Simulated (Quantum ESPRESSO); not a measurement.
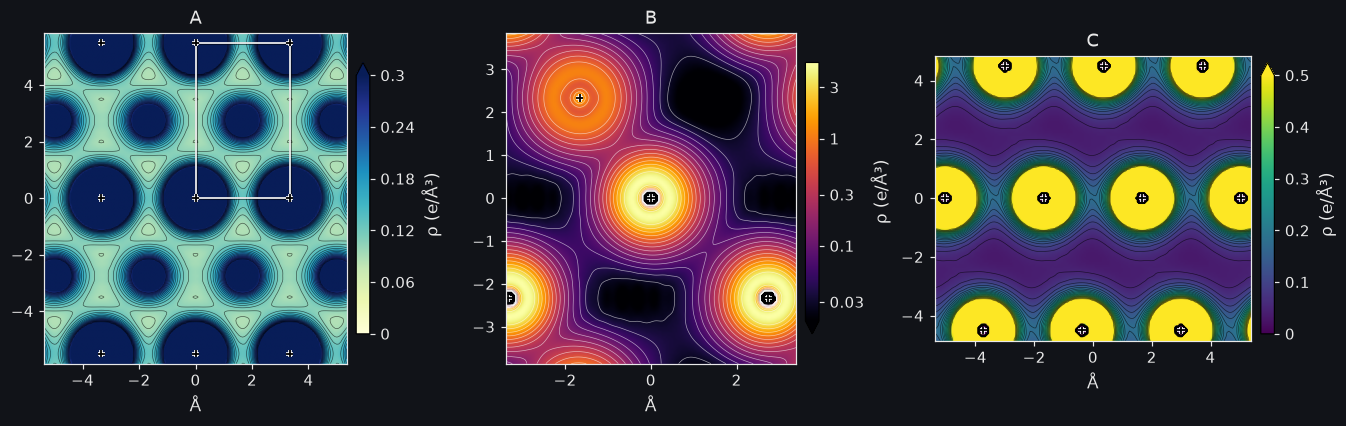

The valence pseudo-density of 3 systems, each on a plane through atoms (crosses mark nuclei in the plane).

Level of theory: Kohn-Sham DFT of a periodic cell, PBE, SSSP 1.3 efficiency PBE in Quantum ESPRESSO 7.5.

System 1: Tl$_{2}$S, the (110) plane of the conventional cell. Space group P-3m1; computed pressure about 3 GPa in this cell.

System 2: In, the (100) plane of the conventional cell. Space group P6₃/mmc; a cell that goes back to a database of computed crystals (as listed there, or changed since), not necessarily the ambient phase.

```xyz
2
Lattice="3.3355 0.0000 0.0000 -1.6677 2.8886 0.0000 0.0000 0.0000 5.5091" Properties=species:S:1:pos:R:3 pbc="T T T"
In    1.6678    0.9629    4.1319
In    0.0000    1.9258    1.3773
```

System 3: Bi, the (110) plane of the conventional cell. Space group C2/m; a cell that goes back to a database of computed crystals (as listed there, or changed since), not necessarily the ambient phase.

```xyz
4
Lattice="6.9772 0.0000 0.0000 0.0000 6.2652 0.0000 -1.2602 0.0000 3.1136" Properties=species:S:1:pos:R:3 pbc="T T T"
Bi    0.6851    3.1326    2.6695
Bi    4.1737    0.0000    2.6695
Bi    1.5432    0.0000    0.4441
Bi    5.0318    3.1326    0.4441
```

> Which map belongs to which system?

Panel A is system 2, In: the plane holds In. In–In (3.34 Å): ρ at the midpoint is about 0.13 e/Å³. Panel B is system 1, Tl$_{2}$S: the plane holds Tl and S. Tl–S (2.87 Å): ρ at the midpoint is about 0.25 e/Å³. Panel C is system 3, Bi: the plane holds Bi. Bi–Bi (3.36 Å): the density is about 0.18 e/Å³ at the midpoint.

Time and hardware: 3 timed runs behind this (PBE single point; inputs of 2 to 3 atoms) took 42 s to 3.8 min of wall time each, on 1 to 2 threads of Arm Neoverse V1. The hosts were shared with other jobs, which can slow a run.
